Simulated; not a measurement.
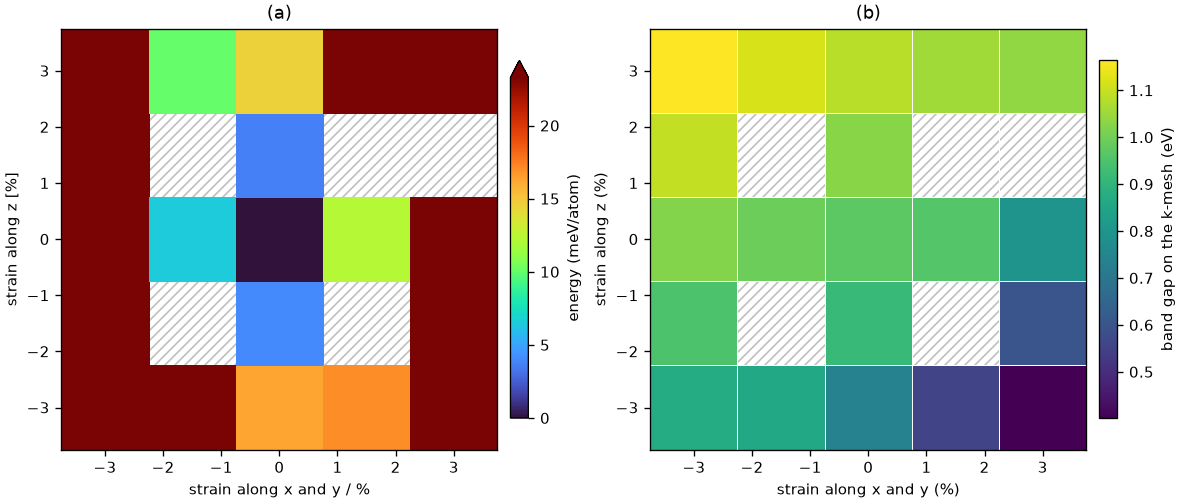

WS2 (R3m, No. 160; 3 atoms in the cell). 
- The cell is strained homogeneously, by one strain along x and y and another along z, with fractional coordinates fixed (x along [0 1 0], z along [0 0 −1] of the conventional cell).
- First axis: strain along x and y. Second axis: strain along z.
- The grid has 5 × 5 points. At 5 points there is no value.
- Points are written as (first, second).
- All energies are given in meV/atom relative to the lowest grid point.
- The reference cell is the one listed in the database, not relaxed at this level.
- Theory: DFT PBEsol, scalar-relativistic, plane waves, PAW. Settings: cutoff 420 eV, k-mesh 12×12×12, gaussian smearing 0.05 eV, no spin polarisation.

Panel (a) is the energy; panel (b) is the computed band gap on the k-mesh, in eV.

Drawn: one coloured cell a grid point, one colour for all values above the top of the scale, hatched blanks where no value was computed.

Q: How does the band gap on the k-mesh vary over the map, and what is it at the lowest grid point?

A: It runs from 0.40 eV at (3.0 %, −3.0 %) to 1.16 eV at (−3.0 %, 3.0 %). At the lowest grid point, (0.0 %, 0.0 %), it is 0.97 eV.

```csv
"strain along z ↓, strain along x and y →",−3.0,−1.5,0.0,1.5,3.0
3.0,1.16,1.12,1.08,1.06,1.04
1.5,1.10,–,1.03,–,–
0.0,1.02,0.99,0.97,0.96,0.80
−1.5,0.95,–,0.91,–,0.60
−3.0,0.87,0.86,0.74,0.56,0.40
```
